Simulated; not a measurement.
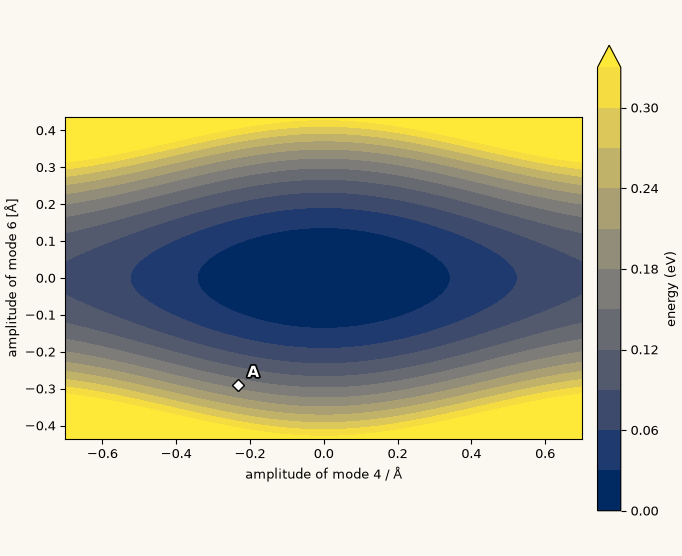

Na (P6_3/mmc, No. 194; 2 atoms in the cell). 
- The energy is mapped over two normal modes frozen in (zone-centre modes of the 2-atom cell of this scan).
- The first coordinate is: amplitude of mode 4 (58 cm⁻¹), largest displacement; the second: amplitude of mode 6 (137 cm⁻¹), largest displacement.
- Nothing is relaxed (the cell and all other modes fixed).
- The scan uses a 7 × 7 grid; 16 points were computed and 33 follow by symmetry.
- Points are written as (first, second).
- Energies: eV per cell, counted from the lowest grid point.
- Method: DFT LDA, scalar-relativistic, plane waves, PAW. Settings: cutoff 520 eV, k-mesh 15×15×8 in the order of the run's cell vectors, gaussian smearing 0.15 eV, no spin polarisation.

The picture shows filled contours, one colour for all values above the top of the scale, the point A. Between grid points the surface is interpolated.

### Is A at rest? If not, where is it pushed?

A, at (−0.233 Å, −0.291 Å), is not a stationary point. The computed force is 0.21 eV for each Å towards larger values of the first coordinate and 1.1 eV for each Å towards larger values of the second coordinate.

The run behind this (2 atoms in its input) took 14 min (wall time) on one thread of Arm Neoverse N1. Launch command: `dft run input.yaml --threads 1 --pin off --max-ram 2048MiB --backend cpu --events-out ev --progress --plain --runs-dir out`. The host was shared, and the program was a development build.
